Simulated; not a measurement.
# NaI: what the fields show

Input

```
crystal:
  lattice:
    - [0.0, 3.2364, 3.2364]
    - [3.2364, 0.0, 3.2364]
    - [3.2364, 3.2364, 0.0]
  atoms:
    - { symbol: Na, position: [0.0, 0.0, 0.0] }
    - { symbol: I, position: [0.5308985292, 0.4691014708, 0.4691014708] }
basis:
  ecutwfc: 420
kpoints:
  mp_grid: { grid: [6, 6, 6] }
hamiltonian:
  xc: pbe
scf:
  occupations: { method: gaussian, width: 0.05 }
output:
  forces: true
  stress: true
  eigenvalues: true
  write_density: true
  write_potential: true
  elf: true
  volumetric_format: npy
```

Command:

```sh
dft run input.yaml --threads 1 --pin off --max-ram 2560MiB --backend cpu --events-out ev --progress --plain --runs-dir out
```

Below, planes, directions and counts refer to the conventional cell (a = 4.58 Å, b = 4.58 Å, c = 6.47 Å, α = 90.00°, β = 90.00°, γ = 90.00°).

Space group I4mm; changed on purpose from its base cell (atom 2 (I) moved by (-0.200, +0.000) A along x and y).

All numbers below come from an electronic-structure code, DFT PBE, scalar-relativistic, plane waves, PAW.

Core electrons are frozen (PAW), and the valence fields are smoothed inside the atomic spheres.

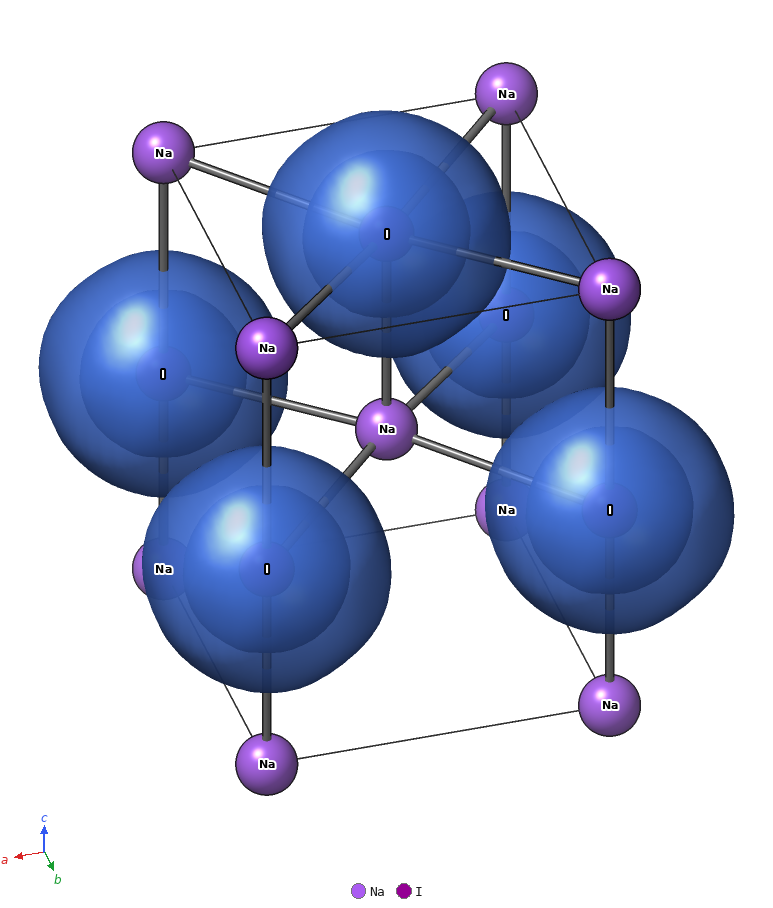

Figure 1. Isosurface of the ELF at 0.7 (blue), seen at an oblique angle. Only the valence region is drawn (cores and ρ < 0.01 e/Å³ removed). Sticks mark near contacts.

Q: What do the ELF domains correspond to?

A: At this value the surface marks out two regions wrapped around I (the valence shell of each), counted in one cell of 4 atoms. Any copies at cell faces, edges or corners count once. Profiles from the grid: Na–I (3.04 Å): the ELF peaks at about 0.80 in the valence shell of I, 1.3 Å from its nucleus, and falls to about 0 next to Na; a largely ionic contact. Na–I (3.24 Å): the ELF peaks at about 0.80 in the valence shell of I, 1.3 Å from its nucleus, and falls to about 0 next to Na; an ionic contact with no shared pair.

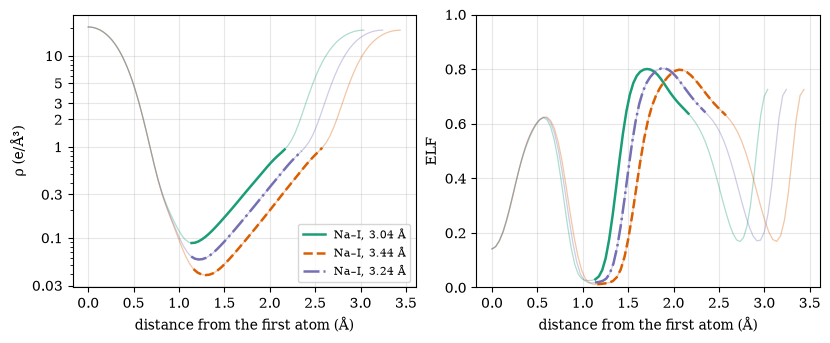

Figure 2. Valence pseudo-density and electron localisation function along straight lines between neighbouring atoms. Thin, pale parts lie inside the atomic spheres.

Q: Compare the contacts.

A: Na–I (3.04 Å): ρ is about 0.18 e/Å³ halfway; the ELF peaks at about 0.80 in the valence shell of I, 1.3 Å from its nucleus, and falls to about 0 next to Na: a largely ionic contact.
Na–I (3.44 Å): ρ is about 0.09 e/Å³ halfway, with its minimum of 0.04 e/Å³ about 1.3 Å from Na; the ELF peaks at about 0.80 in the valence shell of I, 1.4 Å from its nucleus, and falls to about 0 next to Na: a closed-shell, largely ionic contact.
Na–I (3.24 Å): ρ is about 0.13 e/Å³ halfway, with its minimum of 0.06 e/Å³ about 1.2 Å from Na; the ELF peaks at about 0.80 in the valence shell of I, 1.3 Å from its nucleus, and falls to about 0 next to Na (a closed-shell, largely ionic contact).

Q: Does the calculation make it a metal, or give it a gap?

A: It is gapped, with a Kohn–Sham gap of 3.7 eV on the k-point mesh, an upper bound to the gap of this method.

The PBE single point behind this (2 atoms in its input) took 4.7 s on one thread of Arm Neoverse V1, with a peak memory of 0.33 GiB. The host was shared, so the time is rough. The program was a development build.
